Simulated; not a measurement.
# Run report: Lu, field-gradient calculation

System: Lu (2 atoms in the cell).
Method: DFT, PBE, PAW with the program's default frozen-core files, scalar-relativistic, no spin polarisation.

The structure derives from an entry of the Crystallography Open Database. Its volume is 1.05 times that of the source entry. It belongs to a series of runs on one base structure; here: volume scaled by 1.05, PAW files. Figures and captions count atoms from 1; the log counts them from 0 in places.

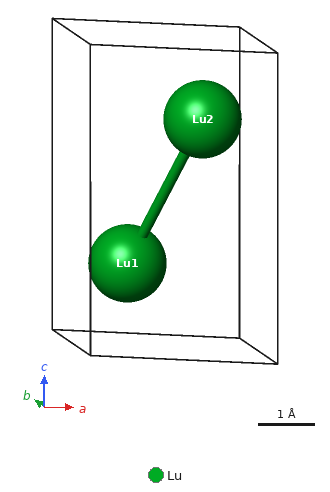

**Figure 1.** The structure (ball-and-stick view of the cell of the calculation, seen slightly off an axis; atoms are numbered from 1 in the order of the input).

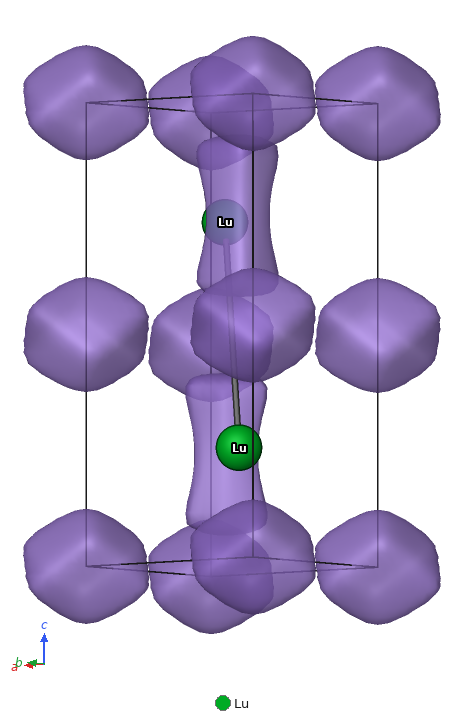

**Figure 2.** Isosurface of the ELF at 0.55 (purple), seen at an oblique angle. Core shells and regions of very low density are left out. Sticks mark near contacts. The outline is the cell set on symmetry axes. Along the contacts the grid gives the following. Lu–Lu (3.50 Å): the ELF is about 0.25 at the midpoint (no localised pair between them). Lu–Lu (3.57 Å): the ELF is about 0.25 at the midpoint (no shared electron pair). The plotted fields are those of the smooth pseudo-waves, so they aren't physical inside the PAW spheres.

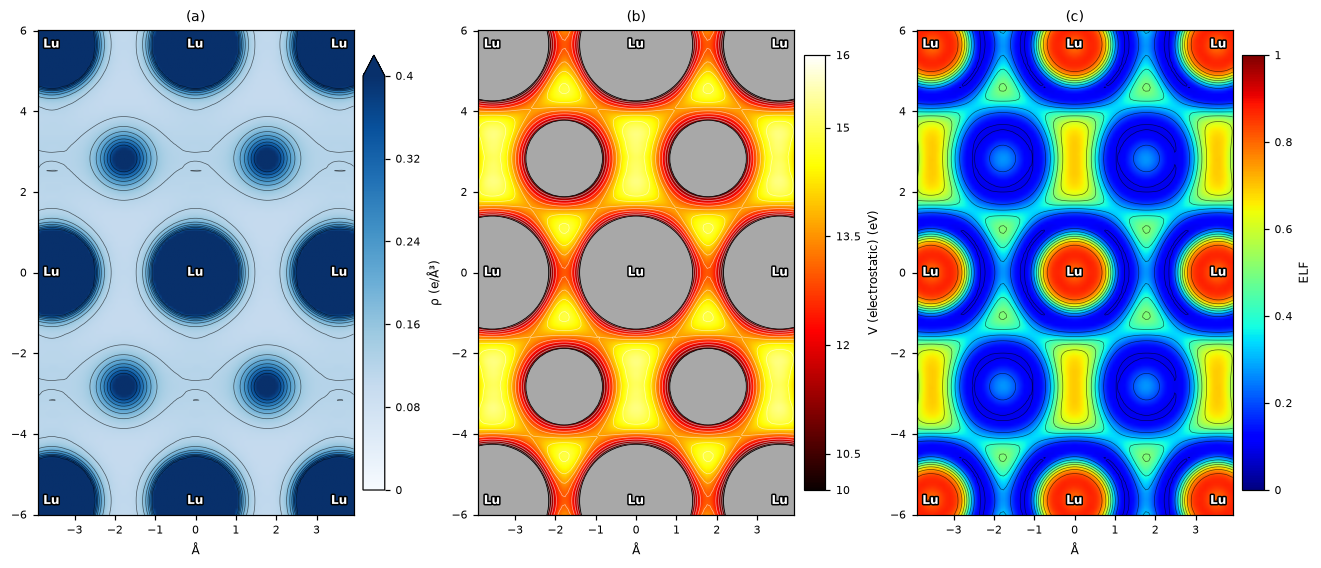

**Figure 3.** (a) valence pseudo-density; (b) electrostatic potential (local pseudopotential plus Hartree) felt by an electron; (c) ELF on the (010) plane of the conventional cell. Grey discs, where drawn, cover atomic cores. The plane passes through Lu nuclei. Lu–Lu (3.57 Å): the density is about 0.11 e/Å³ at the midpoint; the ELF is about 0.25 at the midpoint (no localised pair between them). Away from the nuclei the density in this plane falls to 0.1 e/Å³ at its lowest. The strong features right at Lu lie inside the PAW spheres (semicore, d or f shells) and say nothing about bonding. Outside the cores the potential energy rises away from the atoms and is highest about 2.1 Å from the nearest atoms; outside the discs it spans about 5 eV, and its zero is arbitrary.

The input that produced these results follows, with the program's output.

Input file:
```yaml
crystal:
  lattice:
    - [3.567448444, 0.0, 0.0]
    - [-1.783724222, 3.0895009792, 0.0]
    - [0.0, 0.0, 5.6578719598]
  atoms:
    - { symbol: Lu, position: [0.3333333333, 0.6666666667, 0.25] }
    - { symbol: Lu, position: [0.6666666667, 0.3333333333, 0.75] }
kpoints:
  mp_grid: { grid: [13, 13, 8] }
scf:
  occupations: { method: fermi_dirac, width: 0.03 }
hamiltonian:
  xc: pbe
  pseudopotentials: { kind: paw }
output:
  forces: true
  stress: true
  eigenvalues: true
  efg: { contact_densities: true }
  write_density: true
  write_potential: true
  elf: true
  volumetric_format: npy
```

Launched with:
```bash
dft run input.yaml --threads 1 --pin off --max-ram 2048MiB --backend cpu --events-out ev --progress --plain --runs-dir out
```

The program's output:
```
band count auto-derived: 31 (N_el = 50.0; filled up to band 25; 30 by the electrons, moments and atoms)
Lu: output.efg is read without spin–orbit coupling, which moves field gradients at and beside such atoms by some per cent and up to a factor of two; PAW files take it under magnetization.noncollinear and magnetization.spin_orbit
Engine: dft, x86_64-unknown-linux-gnu
Pseudopotentials: kind: paw
Pseudopotential: Lu, paw, valence charge 25, recommended cutoff 420 eV (normal), Lu.paw
Functional definition: PBE
  parameter kappa = 0.804
  parameter beta = 0.06672455060314922
  exchange = pbe_x(kappa = kappa, mu = beta*pi^2/3)
  correlation = pbe_c(beta = beta)
Crystal: 2 atoms, lattice volume = 62.359 Å³
Basis set: ecut = 420 eV, 1213 PW (Γ), exchange–correlation on 48×48×80 points (8 copies of the dense FFT grid, shifted against one another)
Bands: 31, of which v1, the nominal top of the filled ones, is band 25 counted from 1 (24 counted from 0)
Symmetry: 24 space group operations
Space group: P63/mmc (ITA 194), of the structure as read, at distance tolerance 4.0e-5 Å
k-points: 105 of 1352
Non-local potential: Lu, projectors of the file, l = 0: 3, l = 1: 2, l = 2: 2, l = 3: 3
PAW form: soft (Blöchl's): semilocal exchange-correlation on the pseudo side does not see the compensation charge
PAW one-centre angular grid: Lu, 590 points (default); XC on 64 Gauss nodes
Initial density: superposition of atomic densities (neutral atoms: chi_scale 0, normalization atom), corrected by the library's trained network
Initial wavefunctions: pseudopotential atomic-orbital guess
Functional: x = pbe(κ = 0.804, μ = 0.2195149727645171), c = pbe(β = 0.06672455060314922)
SCF iter   1: F=—  HF=-29464.820345 eV  |F-HF|=—  |Δ(HF+E_count)|=         —  Δρ=1.76e-3  dr2=1.26e-3  ethr=1.77e-3  ⟨swp⟩=5.5  Hψ=14120  notcnv=0
preconditioner: auto → Kerker (q_TF=auto, 2.630 Å⁻¹)  [metal: Δε(μ)=0.001 eV  Ē_g=12.683 eV  σ=0.030 eV  W_gap=0.01  n_scr=22 (ndim 8)  ℏωp=31.9 eV  f_vac=0.000  D(μ)=3.61/eV (n_scr^D=34)]
SCF iter   2: F=—  HF=-29464.815324 eV  |F-HF|=—  |Δ(HF+E_count)|=   5.02e-3  Δρ=1.85e-3  dr2=1.59e-3  ethr=2.52e-6  ⟨swp⟩=3.6  Hψ=10642  notcnv=0  defer=99
SCF iter   3: F=—  HF=-29464.813511 eV  |F-HF|=—  |Δ(HF+E_count)|=   1.81e-3  Δρ=9.78e-4  dr2=5.00e-4  ethr=2.52e-6  ⟨swp⟩=2.7  Hψ=6875  notcnv=0  defer=99
SCF iter   4: F=—  HF=-29464.813466 eV  |F-HF|=—  |Δ(HF+E_count)|=   4.45e-5  Δρ=3.98e-4  dr2=8.86e-5  ethr=1.00e-6  ⟨swp⟩=2.2  Hψ=6161  notcnv=0  defer=99
SCF iter   5: F=—  HF=-29464.813454 eV  |F-HF|=—  |Δ(HF+E_count)|=   1.26e-5  Δρ=7.44e-5  dr2=3.74e-6  ethr=1.77e-7  ⟨swp⟩=2.1  Hψ=5686  notcnv=0  defer=99
SCF iter   6: F=—  HF=-29464.813455 eV  |F-HF|=—  |Δ(HF+E_count)|=   1.32e-6  Δρ=1.62e-5  dr2=9.65e-8  ethr=2.00e-10  ⟨swp⟩=16.0  Hψ=38390  notcnv=0
SCF iter   7: F=—  HF=-29464.813453 eV  |F-HF|=—  |Δ(HF+E_count)|=   1.69e-6  Δρ=9.30e-6  dr2=2.29e-8  ethr=1.93e-10  ⟨swp⟩=14.1  Hψ=38042  notcnv=0
SCF iter   8: F=—  HF=-29464.813453 eV  |F-HF|=—  |Δ(HF+E_count)|=   5.24e-7  Δρ=3.25e-6  dr2=2.05e-9  ethr=4.59e-11  ⟨swp⟩=13.5  Hψ=35581  notcnv=0
SCF iter   9: F=-29464.813453 eV  HF=-29464.813453 eV  |F-HF|=0.00e0  |Δ(HF+E_count)|=   2.47e-8  Δρ=4.41e-7  dr2=7.19e-11  ethr=4.09e-12  ⟨swp⟩=11.2  Hψ=28579  notcnv=0
SCF 1 converged in 9 iterations: F = -29464.813453 eV  dr2 = 7.19e-11
  greatest PAW one-centre occupation: 0.998 electrons in one spin orbital (limit 2), on the Lu atom at site 1 (counted from 0), in its partial waves of l = 0
SCF converged after 9 iterations
Free energy (F): -29464.813453 eV
Harris-Foulkes:  -29464.813453 eV  (|F-HF|=0.00e0)
Internal energy: -29464.802377 eV  (E = F + TS)
E sigma→0 (E₀):  -29464.807915 eV
Entropy (-TS):   -0.011076 eV (-5.538 meV/atom)
Fermi energy:    12.694684 eV
--- Per-component energies (eV) ---
  E_band       = -65.589879
  E_kinetic    = 832.091170
  E_local      = -13778.037477  (includes V_loc(G=0)·N_el)
  E_nonlocal   = 1153.407400
  E_hartree    = 5767.475868
  E_xc         = -434.080523
  E_vxc        = -513.485052  (∫ρ·V_xc dr)
  E_paw        = -14748.287074  (= ΣΔE_a)
  E_vpaw       = 705.481855  (= ΣTr[D̂ρ^β])
  E_aug_tail   = 0.000075  (compensation charges beyond the density's cutoff)
  E_ewald      = -8257.371816
  E_smearing   = -0.011076  (= −TS)
  E_closure    = -0.000000  (closes the sum)
  Σ components = -29464.813453   (vs F -29464.813453, Δ=0.00e0)
--- Forces (eV/Å), atoms counted from 1 ---
  atom   1  Lu    -0.00000000    -0.00000000    -0.00000000
  atom   2  Lu     0.00000000     0.00000000     0.00000000
  max |Σ_I F_I| component: 4.63e-18 eV/Å
--- Stress (GPa, compression-positive) ---
       -2.547341       0.000000       0.000000
       -0.000000      -2.547341      -0.000000
        0.000000      -0.000000      -3.443988
  P = ⅓ Tr σ = -2.8462 GPa (-28.462 kbar)
--- PAW observables at the nuclei: V_zz in 10²¹ V/m², potentials from the cell's mean, atoms counted from 1 ---
  atom   1  Lu V_zz =    +3.818115   η = 0.0000   by run symmetry: allowed
            electrostatic potential = -13867.938771 V   contact ρ = 6964964.105033 e/Å³
  atom   2  Lu V_zz =    +3.818115   η = 0.0000   by run symmetry: allowed
            electrostatic potential = -13867.938771 V   contact ρ = 6964964.105033 e/Å³
--- Band table (eV; the first three rows and the last of 105) ---
  k-point 0: bands = ["-43.6266", "-43.6025", "-14.5056", "-14.1757", "-14.1757", "-14.1130", "-14.1130", "-14.0888", "6.8431", "7.5920", "7.5936", "7.6002", "7.6237", "7.6237", "7.6305", "7.6305", "7.6374", "7.6374", "7.6451", "7.6667", "7.6667", "7.6780", "7.6812", "10.3577", "13.0722", "14.8444", "14.8444", "15.0982", "15.4909", "15.4909", "16.0645"]
  k-point 1: bands = ["-43.6257", "-43.6034", "-14.4904", "-14.1733", "-14.1733", "-14.1154", "-14.1154", "-14.1053", "6.9486", "7.5869", "7.5986", "7.6008", "7.6174", "7.6174", "7.6332", "7.6332", "7.6390", "7.6390", "7.6441", "7.6693", "7.6693", "7.6781", "7.6810", "10.1897", "13.0848", "14.7877", "14.7877", "14.9862", "15.4002", "15.4002", "16.2387"]
  k-point 2: bands = ["-43.6231", "-43.6060", "-14.4468", "-14.1665", "-14.1665", "-14.1522", "-14.1222", "-14.1222", "7.2571", "7.5842", "7.5943", "7.6099", "7.6117", "7.6117", "7.6248", "7.6248", "7.6409", "7.6507", "7.6507", "7.6730", "7.6730", "7.6784", "7.6807", "9.7210", "13.1855", "14.6802", "14.7045", "14.7045", "15.1870", "15.1870", "16.6600"]
  k-point 104: bands = ["-43.6009", "-43.6009", "-14.4268", "-14.4268", "-14.3244", "-14.3244", "-14.1662", "-14.1662", "7.6129", "7.6129", "7.6237", "7.6237", "7.6274", "7.6274", "7.6327", "7.6327", "7.6413", "7.6413", "7.6460", "7.6460", "7.6609", "7.6609", "11.8643", "11.8643", "12.5310", "12.5310", "12.9988", "12.9988", "15.8446", "15.8446", "17.7925"]
```

File rho_z.tsv:
```
# z_ang	rho[e/angstrom^3]
# format = dft-planar-average/11
# lattice	3.567448444	0.000000000	0.000000000
# lattice	-1.783724222	3.089500979	0.000000000
# lattice	0.000000000	0.000000000	5.657871960
# sites	2
# site	71	0.000000000	2.059667319	1.414467990
# site	71	1.783724222	1.029833660	4.243403970
0.000000	1.091276e-1
0.141447	1.120659e-1
0.282894	1.232103e-1
0.424340	1.496439e-1
0.565787	2.107176e-1
0.707234	3.474378e-1
0.848681	6.203881e-1
0.990128	1.084811e0
1.131574	1.715462e0
1.273021	2.315086e0
1.414468	2.569404e0
1.555915	2.315086e0
1.697362	1.715462e0
1.838808	1.084811e0
1.980255	6.203881e-1
2.121702	3.474378e-1
2.263149	2.107176e-1
2.404596	1.496439e-1
2.546042	1.232103e-1
2.687489	1.120659e-1
2.828936	1.091276e-1
2.970383	1.120659e-1
3.111830	1.232103e-1
3.253276	1.496439e-1
3.394723	2.107176e-1
3.536170	3.474378e-1
3.677617	6.203881e-1
3.819064	1.084811e0
3.960510	1.715462e0
4.101957	2.315086e0
4.243404	2.569404e0
4.384851	2.315086e0
4.526298	1.715462e0
4.667744	1.084811e0
4.809191	6.203881e-1
4.950638	3.474378e-1
5.092085	2.107176e-1
5.233532	1.496439e-1
5.374978	1.232103e-1
5.516425	1.120659e-1
```

File v_z.tsv:
```
# z_ang	v_es[eV]	v_tot[eV]
# format = dft-planar-average/11
# xc	pbe
# density_cutoff_ev	1680
# datasets	Lu=:simpson_from_first_knot:soft
# lattice	3.567448444	0.000000000	0.000000000
# lattice	-1.783724222	3.089500979	0.000000000
# lattice	0.000000000	0.000000000	5.657871960
# sites	2
# site	71	0.000000000	2.059667319	1.414467990
# site	71	1.783724222	1.029833660	4.243403970
0.000000	1.352358e1	5.551055e0
0.141447	1.332488e1	5.369784e0
0.282894	1.271857e1	4.678386e0
0.424340	1.161797e1	3.278206e0
0.565787	9.808363e0	9.535607e-1
0.707234	7.285413e0	-2.264023e0
0.848681	4.365537e0	-5.972012e0
0.990128	1.452528e0	-9.660718e0
1.131574	-1.044899e0	-1.279399e1
1.273021	-2.738708e0	-1.489871e1
1.414468	-3.338454e0	-1.563776e1
1.555915	-2.738708e0	-1.489871e1
1.697362	-1.044899e0	-1.279399e1
1.838808	1.452528e0	-9.660718e0
1.980255	4.365537e0	-5.972012e0
2.121702	7.285413e0	-2.264023e0
2.263149	9.808363e0	9.535607e-1
2.404596	1.161797e1	3.278206e0
2.546042	1.271857e1	4.678386e0
2.687489	1.332488e1	5.369784e0
2.828936	1.352358e1	5.551055e0
2.970383	1.332488e1	5.369784e0
3.111830	1.271857e1	4.678386e0
3.253276	1.161797e1	3.278206e0
3.394723	9.808363e0	9.535607e-1
3.536170	7.285413e0	-2.264023e0
3.677617	4.365537e0	-5.972012e0
3.819064	1.452528e0	-9.660718e0
3.960510	-1.044899e0	-1.279399e1
4.101957	-2.738708e0	-1.489871e1
4.243404	-3.338454e0	-1.563776e1
4.384851	-2.738708e0	-1.489871e1
4.526298	-1.044899e0	-1.279399e1
4.667744	1.452528e0	-9.660718e0
4.809191	4.365537e0	-5.972012e0
4.950638	7.285413e0	-2.264023e0
5.092085	9.808363e0	9.535607e-1
5.233532	1.161797e1	3.278206e0
5.374978	1.271857e1	4.678386e0
5.516425	1.332488e1	5.369784e0
```

Summary:

| quantity | value |
| --- | --- |
| outcome | converged |
| space group (tolerance 0.01 Å) | P6₃/mmc (194) |
| electrons treated | 50 |
| free energy | −29464.8135 eV |
| Fermi energy | 12.695 eV |
| pressure | −2.85 GPa |
| field gradient V_zz (10²¹ V/m²) | Lu 3.82, Lu 3.82 |
| largest force (length of the vector) | under 0.001 eV/Å |
| hardware | 1 thread of an x86-64 CPU, shared host |
| wall time | 24 s |
| peak memory | 0.51 GiB |

Remarks:

Warnings of the run: the field gradients leave out spin–orbit coupling.
